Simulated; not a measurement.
Run report: Ba2NiWO6, density-of-states calculation (part 1 of 2)

- system: Ba2NiWO6 (20 atoms in the cell)
- method: DFT with PBE, PAW plane waves, Ueff = 2.32 eV on Ni d, spin-polarised

The structure derives from an entry of the Crystallography Open Database. Figures and captions count atoms from 1; the log counts them from 0 in places.

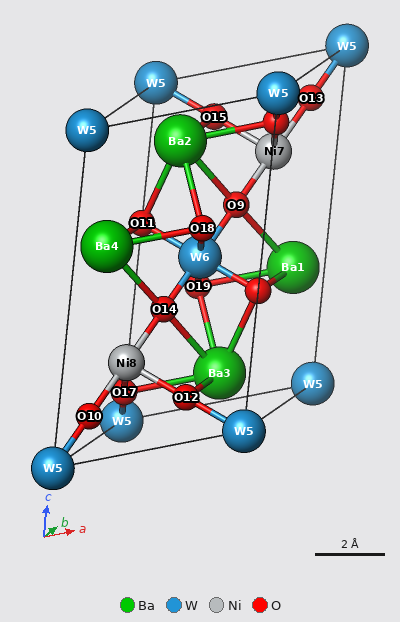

The structure (ball-and-stick view of the reduced cell, seen slightly off an axis; atoms are numbered from 1 in the order of the input).

**Key numbers**

- outcome: converged
- space group (tolerance 0.01 Å): Fm-3m (225)
- electrons treated: 176
- free energy: −63071.0138 eV
- Fermi energy: 11.703 eV
- net moment of the cell: 0.00 μB
- integrated absolute moment: 3.98 μB
- pressure: −4.61 GPa
- electronic character: gap of 2.54 eV
- largest force (length of the vector): 2.130 eV/Å
- hardware: 4 threads of an x86-64 CPU, shared host
- wall time: 54 s (CPU time 3.7 min)
- peak memory: 1.6 GiB

**Remarks**

Spin–orbit coupling is left out, which matters for W. Gaps of Fe, Co and Ni magnets come out somewhat low on these PAW datasets.

**Input file**
```yaml
crystal:
  lattice:
    - [4.067716, 4.067716, 8.135432]
    - [8.135432, 4.067716, 4.067716]
    - [4.067716, 8.135432, 4.067716]
  atoms:
    - { symbol: Ba, position: [0.125, 0.125, 0.125] }
    - { symbol: Ba, position: [0.625, 0.625, 0.625] }
    - { symbol: Ba, position: [0.375, 0.375, 0.375] }
    - { symbol: Ba, position: [0.875, 0.875, 0.875] }
    - { symbol: W, position: [0.0, 0.0, 0.0], spin: 1.0 }
    - { symbol: W, position: [0.5, 0.5, 0.5], spin: -1.0 }
    - { symbol: Ni, position: [0.25, 0.25, 0.25], spin: 2.0 }
    - { symbol: Ni, position: [0.75, 0.75, 0.75], spin: -2.0 }
    - { symbol: O, position: [0.3765, 0.8705, 0.3765] }
    - { symbol: O, position: [0.8765, 0.3705, 0.8765] }
    - { symbol: O, position: [0.3765, 0.3765, 0.8705] }
    - { symbol: O, position: [0.8765, 0.8765, 0.3705] }
    - { symbol: O, position: [0.1235, 0.6295, 0.1235] }
    - { symbol: O, position: [0.6235, 0.1295, 0.6235] }
    - { symbol: O, position: [0.1235, 0.1235, 0.6295] }
    - { symbol: O, position: [0.6235, 0.6235, 0.1295] }
    - { symbol: O, position: [0.3705, 0.8765, 0.8765] }
    - { symbol: O, position: [0.8705, 0.3765, 0.3765] }
    - { symbol: O, position: [0.1295, 0.6235, 0.6235] }
    - { symbol: O, position: [0.6295, 0.1235, 0.1235] }
kpoints:
  mp_grid: { grid: [4, 4, 4], shift: [0.5, 0.5, 0.5] }
magnetization:
  spin_polarized: true
scf:
  occupations: { method: fermi_dirac }
  lower_state_search: "off"
  max_iter: 200
hamiltonian:
  pseudopotentials: { kind: paw }
  xc: pbe
  hubbard:
    projectors: all-electron-ortho-atomic
    sites: [{ species: Ni, l: d, u_eff: 2.32 }]
basis:
  ecutwfc: 420
  fft_grid_basis: typed
output:
  forces: true
  stress: true
  eigenvalues: true
  bader: true
  populations: true
  elf: true
  write_potential: true
  volumetric_format: npy
  dos:
    e_range: [-12, 8]
    de: 0.05
    projected: { site_lists: { Ba: [Ba], Ni: [Ni], O: [O], W: [W] } }
checkpoint:
  read: saved_state
```

**Output**
```
Warning: checkpoint.read: basis.xc_grid differs: saved 1, current 2 (points along each axis for each point of the dense box; where the key is left out runs that use forces, runs that use the stress, dielectric runs by a finite field, finite-displacement phonons, runs of phonons.displacement_patterns under a GGA or a meta-GGA, phonons by method: dfpt, dielectric runs by the response, runs on support functions, runs on PAW files under a meta-GGA or a hybrid on one, runs at kind: all_electron or under a hybrid on a GGA, runs under a text's formulas of a gradient, and runs on PAW files that evaluate rPW86 or Becke's exchange or LYP's correlation can take a finer level, which can go by the root key accuracy; a number is taken as typed: the saved number, typed, holds this deck to the state's level, where the deck is accepted there); the SCF iterates at this deck's level from the saved density; a trajectory continued from that state goes on on another energy surface; basis.xc_grid: 1, typed and accepted, keeps it on the saved one
Ba: projections on atomic orbitals take those of the free atom [Kr 4d10] 5s2 5p6 6s2, of charge +0.00 (hamiltonian.pseudopotentials.projection_atoms); the dataset's partial waves leave at most 9.7e-6 of an orbital's norm unspanned inside its sphere
W: projections on atomic orbitals take those of the free atom [Kr 4d10 4f14] 5s2 5p6 5d4 6s2, of charge +0.00 (hamiltonian.pseudopotentials.projection_atoms); the dataset's partial waves leave at most 6.5e-5 of an orbital's norm unspanned inside its sphere
Ni: projections on atomic orbitals take those of the free atom [Ne] 3s2 3p6 3d8 4s2, of charge +0.00 (hamiltonian.pseudopotentials.projection_atoms); the dataset's partial waves leave at most 1.6e-6 of an orbital's norm unspanned inside its sphere
O: projections on atomic orbitals take those of the free atom [He] 2s2 2p4, of charge +0.00 (hamiltonian.pseudopotentials.projection_atoms); the dataset's partial waves leave at most 1.9e-8 of an orbital's norm unspanned inside its sphere
Engine: dft, x86_64-unknown-linux-gnu
Pseudopotentials: kind: paw
Pseudopotential: Ba, paw, valence charge 10, recommended cutoff 420 eV (normal), Ba.paw
Pseudopotential: W, paw, valence charge 14, recommended cutoff 420 eV (normal), W.paw
Pseudopotential: Ni, paw, valence charge 18, recommended cutoff 420 eV (normal), Ni.paw
Pseudopotential: O, paw, valence charge 6, recommended cutoff 420 eV (normal), O.paw
Functional definition: PBE
  parameter kappa = 0.804
  parameter beta = 0.06672455060314922
  exchange = pbe_x(kappa = kappa, mu = beta*pi^2/3)
  correlation = pbe_c(beta = beta)
Crystal: 20 atoms, lattice volume = 269.223 Å³
Basis set: ecut = 420 eV, 5323 PW (Γ), exchange–correlation on 144×144×144 points (8 copies of the dense FFT grid, shifted against one another)
Bands: 111, of which v1, the nominal top of the filled ones, is band 88 counted from 1 (87 counted from 0)
Symmetry: 6 space group operations
Space group: R3m (ITA 160), of the structure as read, at distance tolerance 6.5e-5 Å
Magnetic group: BNS 160.68 (UNI 1298), of the structure as read, at distance tolerance 6.5e-5 Å
k-points: 10 of 64 (time reversal used)
Non-local potential: Ba, projectors of the file, l = 0: 3, l = 1: 2, l = 2: 2, l = 3: 2
Non-local potential: W, projectors of the file, l = 0: 3, l = 1: 2, l = 2: 2, l = 3: 1
Non-local potential: Ni, projectors of the file, l = 0: 3, l = 1: 2, l = 2: 3, l = 3: 1
Non-local potential: O, projectors of the file, l = 0: 2, l = 1: 2, l = 2: 1
PAW form: soft (Blöchl's): semilocal exchange-correlation on the pseudo side does not see the compensation charge
PAW one-centre angular grid: Ba, 194 points (default); XC on 64 Gauss nodes
PAW one-centre angular grid: W, 590 points (default); XC on 64 Gauss nodes
PAW one-centre angular grid: Ni, 590 points (default); XC on 64 Gauss nodes
PAW one-centre angular grid: O, 110 points (default); XC on 64 Gauss nodes
Initial density: read from a saved state, or passed on in memory by an earlier SCF of this step, an earlier step, the calling program or the single point that the run made first
Starting moments: Σ|m| = 6 μB on 4 of 20 sites; this step starts from the density that it was given
Initial wavefunctions: pseudopotential atomic-orbital guess
Functional: x = pbe(κ = 0.804, μ = 0.2195149727645171), c = pbe(β = 0.06672455060314922)
the translation (0.5, 0.5, 0.5) carries every atom to within crystal.symmetry.tolerance of an atom of its element with the starting moment reversed, but both spin channels are solved: the run starts from a saved state that isn't shown to keep it, or this solve from the single point that its walk made first
iter 1 solved again at ethr=3.22e-5 eV; its pass at ethr=3.10e-3 eV (dr2=5.68e-2 eV) is discarded
SCF iter   1: F=—  HF=-63068.999870 eV  |F-HF|=—  |Δ(HF+E_count)|=         —  Δρ=1.37e-2 (↑1.37e-2 ↓1.37e-2)  dr2=5.55e-2  dr2_m=2.68e-1  M=-0.000 μB ∫|m|=4.007 μB  β_m=0.30  ethr=3.22e-5  ⟨swp⟩=4.2  Hψ=14108  notcnv=0
preconditioner: auto → Resta (q_TF=auto, 2.542 Å⁻¹)  ε∞=5.4  [insulator: Δε(μ)=2.544 eV  Ē_g=12.974 eV  σ=0.100 eV  W_gap=1.00  n_scr=66 (ndim 8)  ℏωp=27.2 eV  f_vac=0.006  D(μ)=0.00/eV (n_scr^D=0)  ε∞_Penn≈5.4]
spin=Collinear: Resta preconditioning applied to the charge; magnetization (m = ρ↑ − ρ↓) channel mixes plain (no charge-response kernel on spin).
SCF iter   2: F=—  HF=-63069.863646 eV  |F-HF|=—  |Δ(HF+E_count)|=   8.64e-1  Δρ=9.63e-3 (↑9.63e-3 ↓9.63e-3)  dr2=2.62e-2  dr2_m=1.31e-1  M=-0.000 μB ∫|m|=3.989 μB  β_m=0.30  ethr=3.15e-5  ⟨swp⟩=2.0  Hψ=4261  notcnv=0  defer=8
SCF iter   3: F=—  HF=-63070.671387 eV  |F-HF|=—  |Δ(HF+E_count)|=   8.08e-1  Δρ=5.37e-3 (↑5.37e-3 ↓5.37e-3)  dr2=1.90e-3  dr2_m=6.77e-2  M=0.000 μB ∫|m|=3.977 μB  β_m=0.30  ethr=1.49e-5  ⟨swp⟩=2.0  Hψ=4407  notcnv=0  defer=8
SCF iter   4: F=—  HF=-63070.847234 eV  |F-HF|=—  |Δ(HF+E_count)|=   1.76e-1  Δρ=3.71e-3 (↑3.71e-3 ↓3.71e-3)  dr2=4.97e-4  dr2_m=3.37e-2  M=-0.000 μB ∫|m|=3.975 μB  β_m=0.30  ethr=1.08e-6  ⟨swp⟩=2.6  Hψ=4102  notcnv=0  defer=8
SCF iter   5: F=—  HF=-63070.930760 eV  |F-HF|=—  |Δ(HF+E_count)|=   8.35e-2  Δρ=2.59e-3 (↑2.59e-3 ↓2.59e-3)  dr2=5.43e-5  dr2_m=1.66e-2  M=0.000 μB ∫|m|=3.973 μB  β_m=0.30  ethr=2.82e-7  ⟨swp⟩=3.0  Hψ=4098  notcnv=0  defer=8
SCF iter   6: F=—  HF=-63070.972415 eV  |F-HF|=—  |Δ(HF+E_count)|=   4.17e-2  Δρ=1.82e-3 (↑1.82e-3 ↓1.82e-3)  dr2=1.66e-5  dr2_m=8.14e-3  M=-0.000 μB ∫|m|=3.972 μB  β_m=0.30  ethr=3.08e-8  ⟨swp⟩=2.8  Hψ=4038  notcnv=0  defer=9
SCF iter   7: F=—  HF=-63070.993151 eV  |F-HF|=—  |Δ(HF+E_count)|=   2.07e-2  Δρ=1.27e-3 (↑1.27e-3 ↓1.27e-3)  dr2=7.40e-7  dr2_m=3.98e-3  M=0.000 μB ∫|m|=3.972 μB  β_m=0.30  ethr=9.42e-9  ⟨swp⟩=2.9  Hψ=4035  notcnv=0  defer=9
SCF iter   8: F=—  HF=-63071.003488 eV  |F-HF|=—  |Δ(HF+E_count)|=   1.03e-2  Δρ=8.89e-4 (↑8.89e-4 ↓8.89e-4)  dr2=5.27e-7  dr2_m=1.95e-3  M=-0.000 μB ∫|m|=3.971 μB  β_m=0.30  ethr=4.20e-10  ⟨swp⟩=3.6  Hψ=5924  notcnv=0  defer=9
Mixer restart at iter 8: flushing history
spin-set hold released at iteration 8 (site moments contracting): the magnetisation degrees of freedom join the quasi-Newton model from the next iteration; the mixer history was flushed
SCF iter   9: F=—  HF=-63071.008662 eV  |F-HF|=—  |Δ(HF+E_count)|=   5.17e-3  Δρ=6.22e-4 (↑6.22e-4 ↓6.22e-4)  dr2=3.77e-7  dr2_m=9.56e-4  M=0.000 μB ∫|m|=3.971 μB  β_m=0.65  ethr=3.00e-10  ⟨swp⟩=3.1  Hψ=5703  notcnv=0  defer=9
SCF iter  10: F=—  HF=-63071.013843 eV  |F-HF|=—  |Δ(HF+E_count)|=   5.18e-3  Δρ=1.29e-5 (↑1.29e-5 ↓1.29e-5)  dr2=7.43e-8  dr2_m=3.93e-7  M=-0.000 μB ∫|m|=3.971 μB  β_m=0.82  ethr=5.68e-11  ⟨swp⟩=14.4  Hψ=22580  notcnv=0
SCF iter  11: F=—  HF=-63071.013846 eV  |F-HF|=—  |Δ(HF+E_count)|=   2.53e-6  Δρ=6.51e-6 (↑6.48e-6 ↓6.51e-6)  dr2=1.48e-7  dr2_m=4.44e-8  M=0.000 μB ∫|m|=3.971 μB  β_m=0.91  ethr=4.22e-11  ⟨swp⟩=10.6  Hψ=16343  notcnv=0
SCF iter  12: F=—  HF=-63071.013846 eV  |F-HF|=—  |Δ(HF+E_count)|=   2.47e-7  Δρ=8.16e-6 (↑8.10e-6 ↓8.16e-6)  dr2=4.31e-7  dr2_m=2.12e-8  M=-0.000 μB ∫|m|=3.971 μB  β_m=0.68  ethr=4.22e-11  ⟨swp⟩=2.2  Hψ=4015  notcnv=0  recentre
SCF iter  13: F=-63071.013846 eV  HF=-63071.013846 eV  |F-HF|=1.92e-9  |Δ(HF+E_count)|=   8.77e-8  Δρ=8.94e-7 (↑8.94e-7 ↓8.90e-7)  dr2=1.56e-9  dr2_m=1.55e-9  M=0.000 μB ∫|m|=3.971 μB  ethr=4.22e-11  ⟨swp⟩=7.7  Hψ=15094  notcnv=0
SCF 1 converged in 13 iterations: F = -63071.013846 eV  dr2 = 1.56e-9
  greatest PAW one-centre occupation: 1.002 electrons in one spin orbital (limit 2), on the Ni atom at site 6 (counted from 0), in its partial waves of l = 1
```

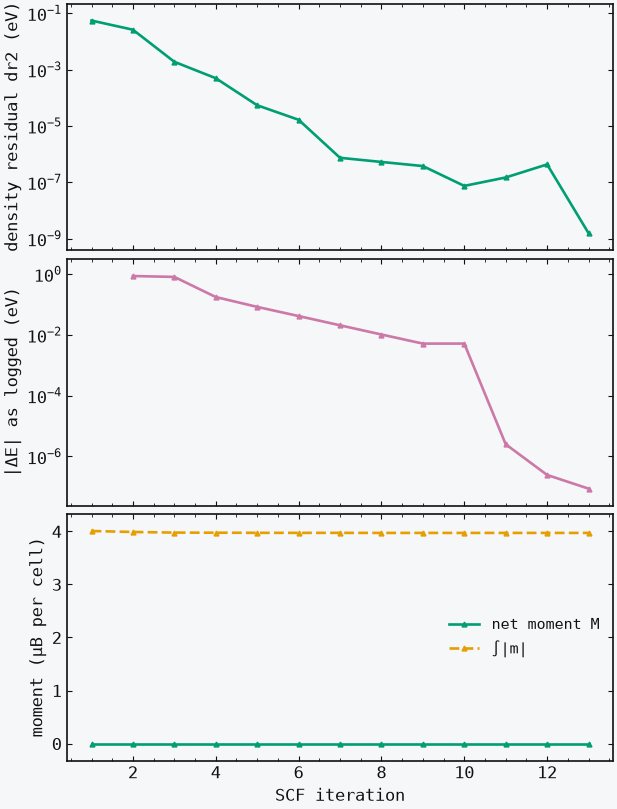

Convergence of the self-consistent field: density residual dr2, size of the energy change and magnetic moment against the SCF iteration. The residual comes down, with one marked jump up, by a factor of about 3, at step 12. The net moment stays at 0.0 μB per cell.

```
SCF converged after 13 iterations
Magnetization: 0.0000 μB (88.0000 up, 88.0000 down)
Absolute magnetization: 3.9760 μB (∫|ρ↑−ρ↓|, with the PAW one-centre terms)
Spin contamination: 1.9754 ħ² per cell (⟨S²⟩ above its minimum at these occupations)
Per-site moments (μB) at R_I (Å): [(0.0004380480569140843, 1.1865204090389379), (-0.000438048153957472, 1.1865204090389374), (0.0004380410200515153, 1.1865204090389379), (-0.00043804127855802866, 1.1865204090389374), (-1.7512429543033918e-7, 0.8288988279), (1.7228217575613899e-7, 0.8288988279), (1.6243347050624521, 0.8490340221), (-1.6243346520987414, 0.8490340220999997), (0.035967998110203334, 0.8288988279), (-0.03596800609162175, 0.8288988279), (0.03596799811020329, 0.8288988279), (-0.03596800609162174, 0.8288988279), (0.03596815554622992, 0.8288988279), (-0.035968163336651926, 0.8288988279), (0.035968155546229875, 0.8288988279), (-0.035968163336651794, 0.8288988279), (-0.03596800609162172, 0.8288988279), (0.03596799811020317, 0.8288988279), (-0.03596816333665185, 0.8288988279), (0.035968155546230014, 0.8288988279)]
Free energy (F): -63071.013846 eV
Harris-Foulkes:  -63071.013846 eV  (|F-HF|=1.92e-9)
Internal energy: -63071.013829 eV  (E = F + TS)
E sigma→0 (E₀):  -63071.013838 eV
Entropy (-TS):   -0.000016 eV (-0.001 meV/atom)
Fermi energy:    11.702934 eV
--- Per-component energies (eV) ---
  E_band       = -1140.091236
  E_kinetic    = 4211.704589
  E_local      = -16724.729973  (includes V_loc(G=0)·N_el)
  E_nonlocal   = 2078.979103
  E_hartree    = 6771.133961
  E_xc         = -2259.654087
  E_vxc        = -2366.353726  (∫ρ·V_xc dr)
  E_hubbard    = 0.914602  (on-site DFT+U / exact-exchange correction)
  E_vhub       = -17.401430  (the Hubbard potential's part of the band-sum identity)
  E_paw        = -43180.177693  (= ΣΔE_a)
  E_vpaw       = -1864.589981  (= ΣTr[D̂ρ^β])
  E_aug_tail   = 0.030298  (compensation charges beyond the density's cutoff)
  E_ewald      = -13969.214629
  E_smearing   = -0.000016  (= −TS)
  E_closure    = -0.000000  (closes the sum)
  Σ components = -63071.013846   (vs F -63071.013846, Δ=0.00e0)
```
